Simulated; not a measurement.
# Single-point calculation, with input and output: AlGaN2 (part 1 of 2)

The run: single-point calculation of AlGaN2 (slab, 12 atoms in the cell). Method and program: DFT PBEsol, scalar-relativistic, plane waves, PAW, no spin polarisation.

The structure derives from a Materials Project entry. It belongs to a series of runs on one base structure; here: (0 0 1) slab cut from the bulk. Figures and captions count atoms from 1; the log counts them from 0 in places.

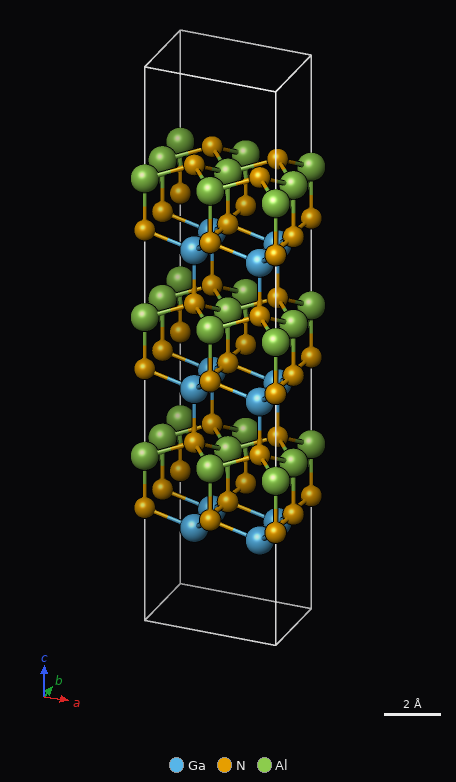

Fig. 1: The input geometry (ball-and-stick view of the 2 × 2 repeat of the cell, with the vacuum cut short, seen slightly off an axis).

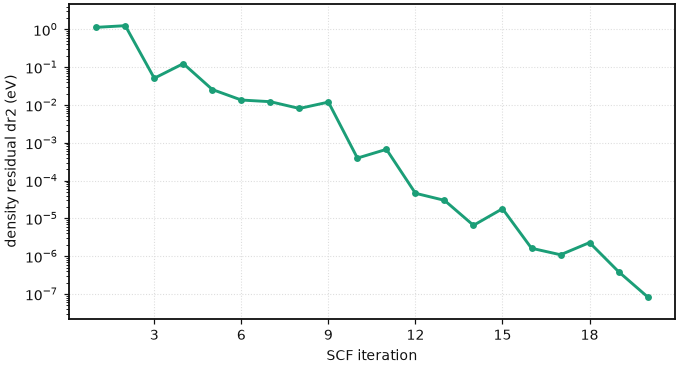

Fig. 2: Convergence of the self-consistent field: density residual dr2 against the SCF iteration. The residual falls unevenly and jumps up by a factor of two or more 3 times on the way down.

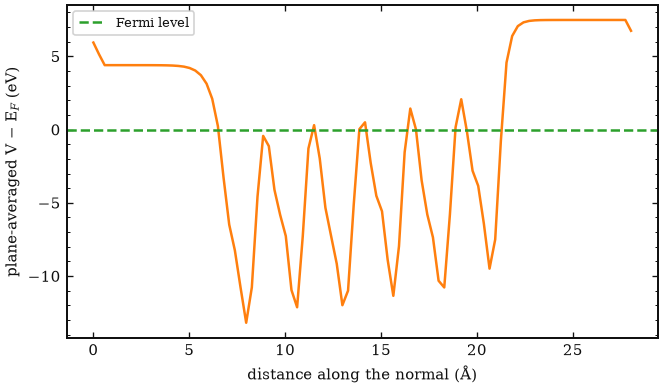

Fig. 3: Plane average of the electrostatic potential energy of an electron across the cell, from the Fermi level. The vacuum level lies 7.48 eV above the Fermi level on the upper side and 4.40 eV on the lower.

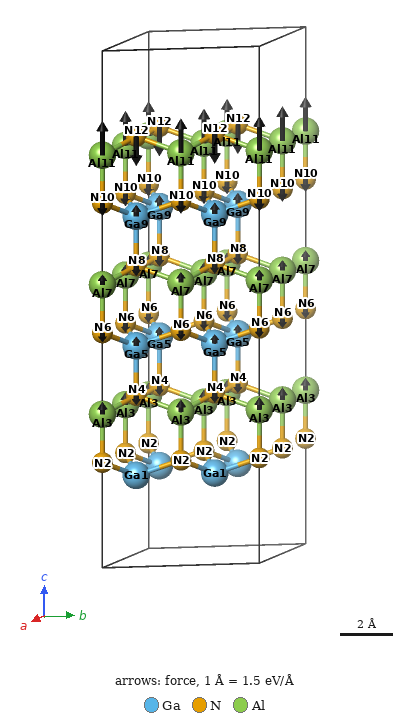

Fig. 4: Forces on the atoms as black arrows (ball-and-stick view of the 2 × 2 repeat of the cell, with the vacuum cut short, seen slightly off an axis; atoms are numbered from 1 in the order of the input). The largest act on Al11 (2.04 eV/Å); N12 (1.75 eV/Å); N10 (0.76 eV/Å); Al3 (0.74 eV/Å), among others. The geometry is not a stationary point of this energy.

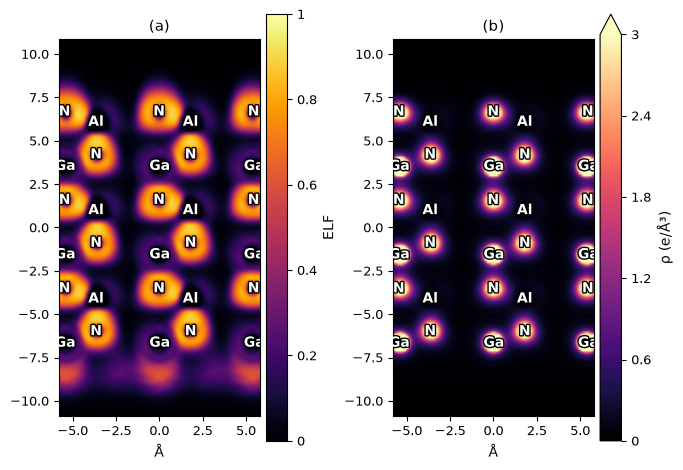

Fig. 5: (a) ELF; (b) valence pseudo-density on the (110) plane of the calculation cell, a cut from vacuum to vacuum. The plane passes through Ga, N and Al nuclei. Al–N (1.90 Å): the density is about 0.67 e/Å³ at the midpoint; the ELF is about 0.90 at the midpoint. Ga–N (1.93 Å): ρ is about 0.76 e/Å³ halfway; the ELF is about 0.50 at the midpoint. The density dies away to nearly zero in the vacuum. In a PAW calculation such maps are meaningful between the atoms, not at the nuclei.

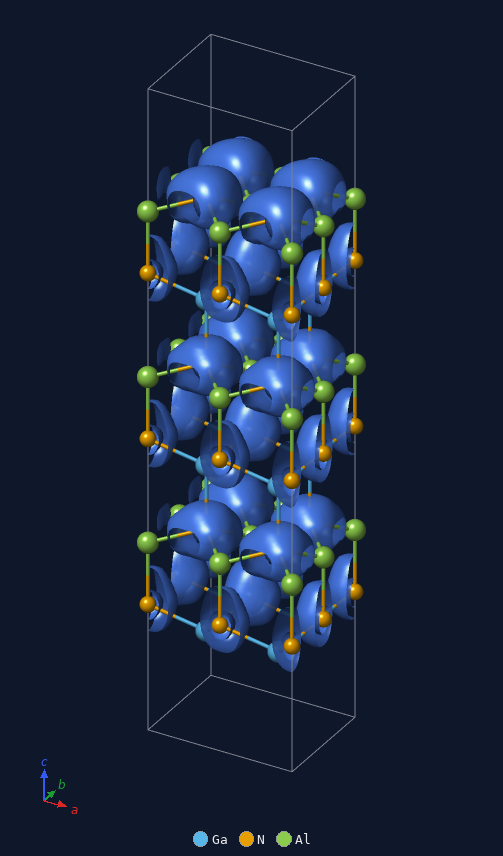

Fig. 6: Isosurface of the ELF at 0.7 (blue), seen slightly off an axis. Only the valence region is drawn (cores and ρ < 0.01 e/Å³ removed). Sticks mark near contacts. Counts are for one cell; the picture repeats the cell along the surface.  Values along some short contacts: Al–N (1.90 Å): the ELF is about 0.90 at the midpoint. Ga–N (1.93 Å): the ELF is about 0.50 at the midpoint.

The input and output of the run follow.

### Input file
```yaml
crystal:
  lattice:
    - [3.1466768003, 0.0, 0.0]
    - [-1.5733384001, 2.7251020466, 0.0]
    - [0.0, 0.0, 28.3288255491]
  atoms:
    - { symbol: Ga, position: [0.6666666667, 0.3333333333, 0.2647480033] }
    - { symbol: "N", position: [0.0, 0.0, 0.2881180534] }
    - { symbol: Al, position: [0.0, 0.0, 0.3551165384] }
    - { symbol: "N", position: [0.6666666667, 0.3333333333, 0.3754511347] }
    - { symbol: Ga, position: [0.6666666667, 0.3333333333, 0.4446484343] }
    - { symbol: "N", position: [0.0, 0.0, 0.4680184844] }
    - { symbol: Al, position: [0.0, 0.0, 0.5350169693] }
    - { symbol: "N", position: [0.6666666667, 0.3333333333, 0.5553515657] }
    - { symbol: Ga, position: [0.6666666667, 0.3333333333, 0.6245488653] }
    - { symbol: "N", position: [0.0, 0.0, 0.6479189153] }
    - { symbol: Al, position: [0.0, 0.0, 0.7149174003] }
    - { symbol: "N", position: [0.6666666667, 0.3333333333, 0.7352519967] }
basis:
  ecutwfc: 420
kpoints:
  mp_grid: { grid: [9, 9, 1] }
hamiltonian:
  xc: pbesol
scf:
  occupations: { method: gaussian, width: 0.05 }
output:
  forces: true
  stress: true
  eigenvalues: true
  write_density: true
  write_potential: true
  elf: true
  volumetric_format: npy
efield:
  axis: 3
  dipole_correction: true
  ramp_width: 0.04
```

Launched with:
```bash
dft run input.yaml --threads 1 --pin off --max-ram 2560MiB --backend cpu --events-out ev --progress --plain --runs-dir out
```

### The program's output
```
Engine: dft, x86_64-unknown-linux-gnu
Pseudopotentials: kind: paw
Pseudopotential: Ga, paw, valence charge 13, recommended cutoff 420 eV (normal), Ga.paw
Pseudopotential: N, paw, valence charge 5, recommended cutoff 420 eV (normal), N.paw
Pseudopotential: Al, paw, valence charge 3, recommended cutoff 420 eV (normal), Al.paw
Functional definition: PBEsol
  exchange = pbesol_x
  correlation = pbesol_c
Crystal: 12 atoms, lattice volume = 242.920 Å³
Basis set: ecut = 420 eV, 4679 PW (Γ), exchange–correlation on 48×48×384 points (8 copies of the dense FFT grid, shifted against one another)
Bands: 51, of which v1, the nominal top of the filled ones, is band 39 counted from 1 (38 counted from 0)
Symmetry: 6 space group operations
Space group: P3m1 (ITA 156), of the structure as read, at distance tolerance 6.2e-5 Å
k-points: 12 of 81 (time reversal used)
Non-local potential: Ga, projectors of the file, l = 0: 2, l = 1: 2, l = 2: 3, l = 3: 1
Non-local potential: N, projectors of the file, l = 0: 2, l = 1: 2, l = 2: 1
Non-local potential: Al, projectors of the file, l = 0: 2, l = 1: 2, l = 2: 1
PAW form: soft (Blöchl's): semilocal exchange-correlation on the pseudo side does not see the compensation charge
PAW frozen core: Ga, regenerated for the run's functional, and the local potential with it (the file was generated under x = pbe(κ = 0.804, μ = 0.2195149727645171), c = pbe(β = 0.06672455060314922))
PAW frozen core: N, regenerated for the run's functional, and the local potential with it (the file was generated under x = pbe(κ = 0.804, μ = 0.2195149727645171), c = pbe(β = 0.06672455060314922))
PAW frozen core: Al, regenerated for the run's functional, and the local potential with it (the file was generated under x = pbe(κ = 0.804, μ = 0.2195149727645171), c = pbe(β = 0.06672455060314922))
PAW one-centre angular grid: Ga, 590 points (default); XC on 64 Gauss nodes
PAW one-centre angular grid: N, 110 points (default); XC on 64 Gauss nodes
PAW one-centre angular grid: Al, 110 points (default); XC on 64 Gauss nodes
Initial density: superposition of atomic densities (neutral atoms: chi_scale 0, normalization atom), corrected by the library's trained network
Initial wavefunctions: pseudopotential atomic-orbital guess
Functional: x = pbesol(κ = 0.804, μ = 0.12345679012345678), c = pbesol(β = 0.046)
```

The PBEsol single point behind this (12 atoms in its input) took 25 s of wall time on one thread of Intel Xeon Platinum 8259CL (Skylake/Cascade Lake), with a peak memory of 0.54 GiB. The host was shared, so the time is rough. The program was a development build.
